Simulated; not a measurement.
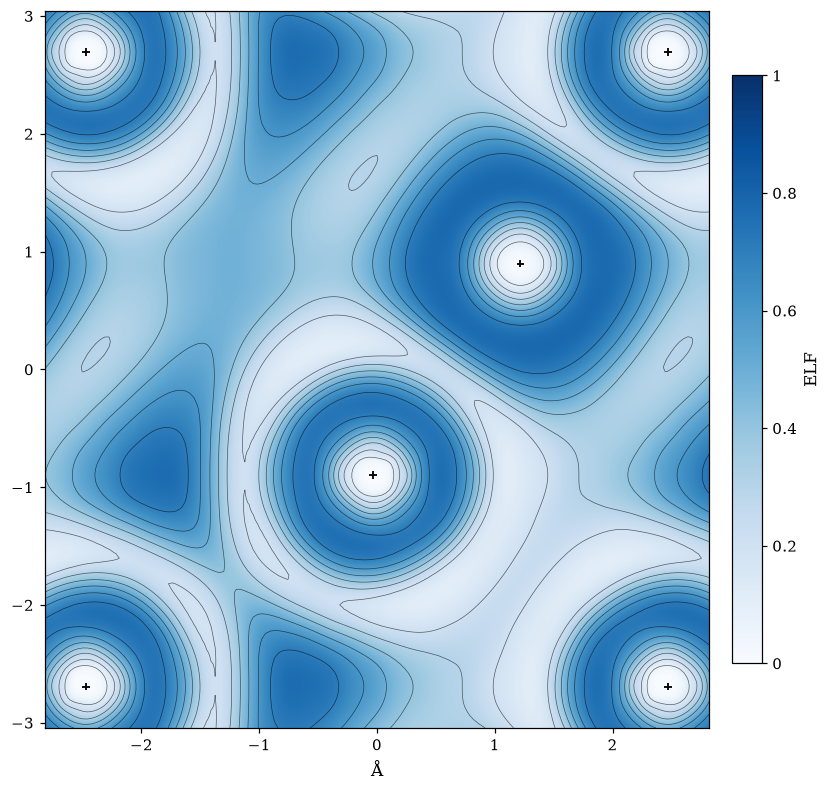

The ELF on a plane through atoms (crosses mark nuclei in the plane).

These are results of DFT r2SCAN, scalar-relativistic, plane waves, PAW, not measurements.

Candidates:
A. Ta2C, a = 3.11 Å, b = 3.11 Å, c = 4.94 Å, α = 90.00°, β = 90.00°, γ = 120.00°. Space group P-3m1.
B. Si2W, a = 3.21 Å, b = 4.51 Å, c = 6.40 Å, α = 69.61°, β = 75.48°, γ = 69.17°. Space group I4/mmm.
C. InGa3N4, a = 3.27 Å, b = 3.27 Å, c = 10.72 Å, α = 90.00°, β = 90.00°, γ = 120.00°. Space group P3m1; a cell that goes back to a database of computed crystals (as listed there, or changed since), not necessarily the ambient phase.

**Which system is this?**

Candidate A: Ta2C on the (110) plane of the conventional cell, which holds Ta and C. Ta–C (2.19 Å): the ELF peaks at about 0.75 in the valence shell of C, 0.7 Å from its nucleus, and is about 0.25 at the midpoint. Ta–Ta (3.03 Å): the ELF is about 0.40 at the midpoint.

Timing: 3 timed runs behind this (r2SCAN cell relaxation; inputs of 3 to 8 atoms) took 2.2 to 12 min of wall time each, on 1 to 2 threads of various AMD EPYC, Arm Neoverse and Intel Xeon processors. The hosts were shared, so the times are rough. The program was a development build.
